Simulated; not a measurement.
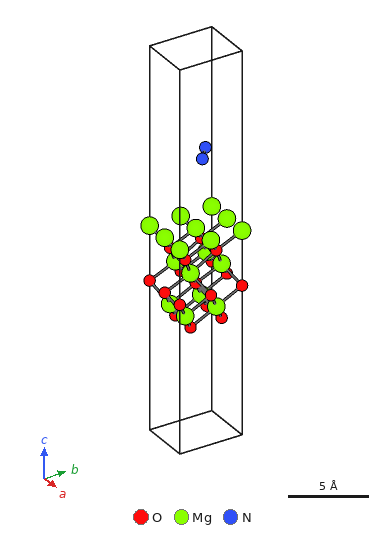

View slightly off an axis, drawn as a ball-and-stick model. The wireframe shows the simulation cell. Finite groups of bonded atoms are drawn whole. Cell: a = 5.951 Å, b = 5.951 Å, c = 25.173 Å, α = 90.00°, β = 90.00°, γ = 120.00°.

Caption:

- The structure is one of Mg$_{6}$NO$_{6}$.
- In the cell are 12 Mg, 2 N, 12 O, which makes 2 formula units.
- The coordination shell of N holds one N at about 1.1 Å.
- The coordination, counted out to bonding distance, is Mg 3 to 6 (mean 5.0) and O 3 to 6 (mean 5.0).

The structure was taken from a structure based on an entry of the Crystallography Open Database, from which, or from its relaxed cell, a slab was cut and an adsorbate added. The atoms were relaxed in a fixed cell with DFT PBE+D3(BJ), scalar-relativistic, plane waves, PAW, but for twelve held in place.

Some atoms or directions were held in place while the rest relaxed, and force components of up to 2.7 eV/Å remain.

The PBE+D3(BJ) relaxation behind this (26 atoms in its input) took 6.4 min on 4 threads of Arm Neoverse V1, with a peak memory of 1.9 GiB. The host was shared with other jobs. The program was a development build.
